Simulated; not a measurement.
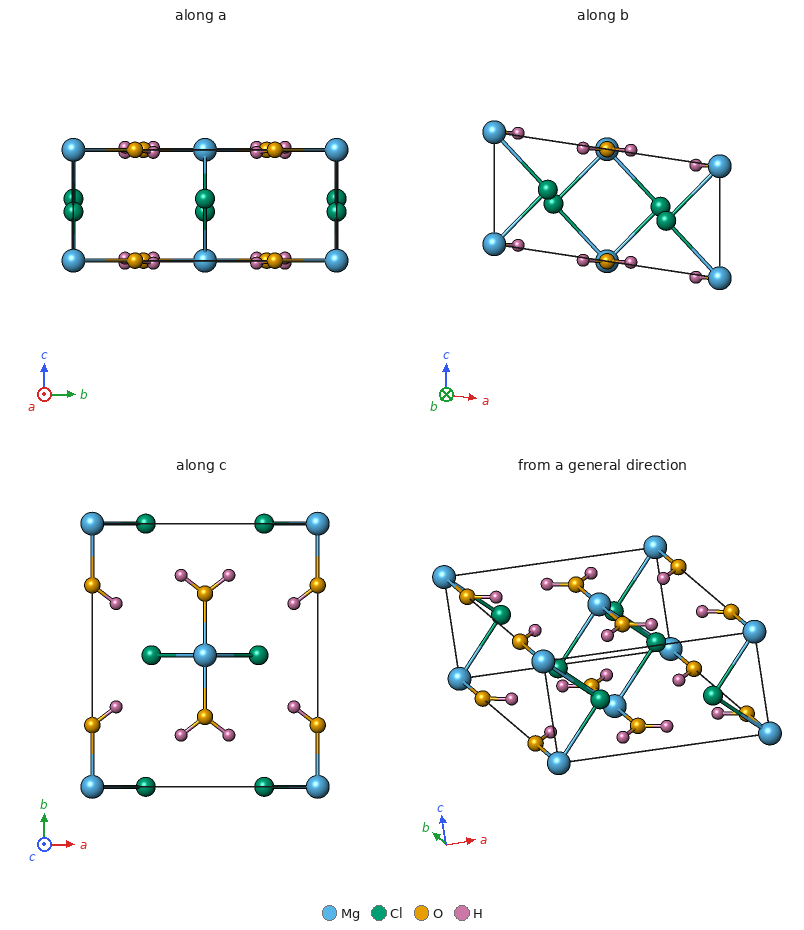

Drawn in the ball-and-stick manner and seen along the a axis, along the b axis, along the c axis and from a general direction. One conventional unit cell is outlined, and atoms on its boundary appear in each equivalent place.

Contacts drawn as bonds: Cl–Mg up to 3.11 Å, H–O up to 1.27 Å, Mg–O up to 2.51 Å (cut-off distances).

What is the chemical formula?

MgH4Cl2O2. The cell holds 2 Mg, 8 H, 4 Cl, 4 O, counting shared atoms by their share.

What are the crystal system and the lattice centring?

Base-centred monoclinic.

State the space group and its number.

C2/m (No. 12), with Mg on 2a, Cl on 4i, O on 4g and H on 8j.

What does the coordination shell of O look like?

Each O has two H and one Mg.

Describe the connectivity.

The bonds build MgH4Cl2O2 chains along [001].

This is a measured structure from the Crystallography Open Database, scaled to 97.6 % of the listed volume, not relaxed. It went into a calculation with the program.

Time and hardware: the run behind this (9 atoms in its input) took 1.9 min on one thread (processor not recorded). The program was a development build.
